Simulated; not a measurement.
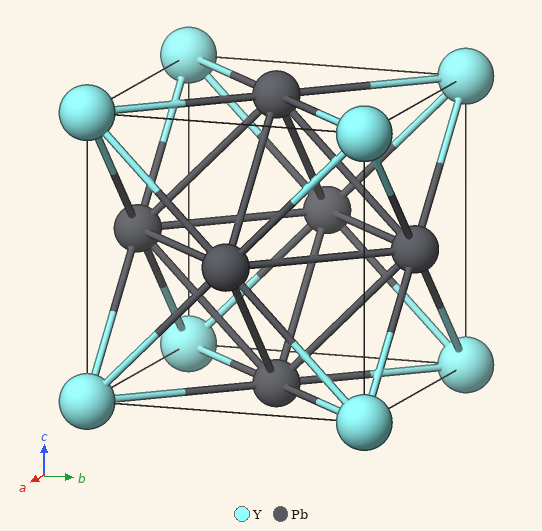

Ball-and-stick drawing of the structure, looking slightly off an axis. The parallelepiped is the conventional unit cell. Cell: a = 4.81 Å, b = 4.81 Å, c = 4.81 Å, α = 90.00°, β = 90.00°, γ = 90.00°.

Provenance: a structure as deposited in the Crystallography Open Database. Earlier steps of the study, as a rule a relaxation of our own, may have changed the cell and positions, so they can lie some per cent off the listed ones. The program was used for an electronic-structure calculation on it.

> What is this?

The material is YPb3. The lattice is primitive cubic and the space group Pm-3m (No. 221). The prototype is Cu₃Au (L1₂) type. It has 4 atoms to the cell (1 Y, 3 Pb). Each Y atom is coordinated by twelve Pb in a cuboctahedral arrangement at about 3.4 Å. The Pb atoms are each bonded to eight Pb and four Y in a cuboctahedral arrangement (about 3.4 Å to Pb, 3.4 Å to Y). The bonds build a three-dimensional framework.

Results below were computed with DFT PBEsol, scalar-relativistic, plane waves, PAW; the settings were E_cut = 420 eV, k-grid 10×10×10, Gaussian smearing of 0.1 eV, no spin polarisation.

> What does the calculation say: metal or gapped?

No gap: in this calculation bands cross the Fermi level.

> How are the electrons shared out in a Bader analysis?

Y +1.39 e; Pb -0.46 e.

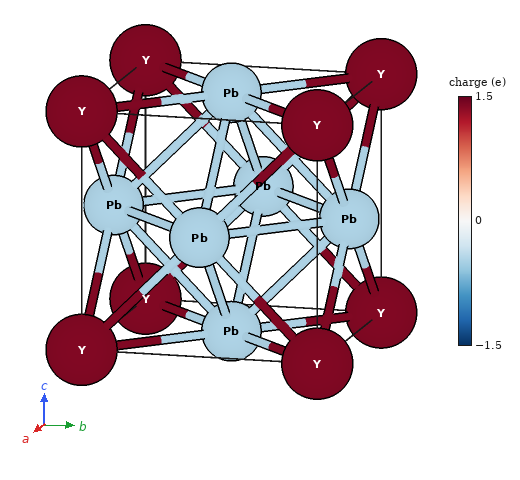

The atoms coloured by those charges. The run's cell of 4 atoms is drawn.

> Does this geometry sit at a stationary point of the energy?

Yes. All forces vanish to within 0.01 eV/Å. The pressure is 0.0 GPa, close to zero.

Time and hardware: a run of the PBEsol single point behind this (4 atoms in its input) took 51 s (wall time) on one thread of Arm Neoverse V2, with a peak memory of 0.55 GiB. Launch command: `dft run input.yaml --threads 1 --pin off --max-ram 2560MiB --backend cpu --events-out ev --progress --plain --runs-dir out`. The host was shared, so the time is rough. The program was a development build.
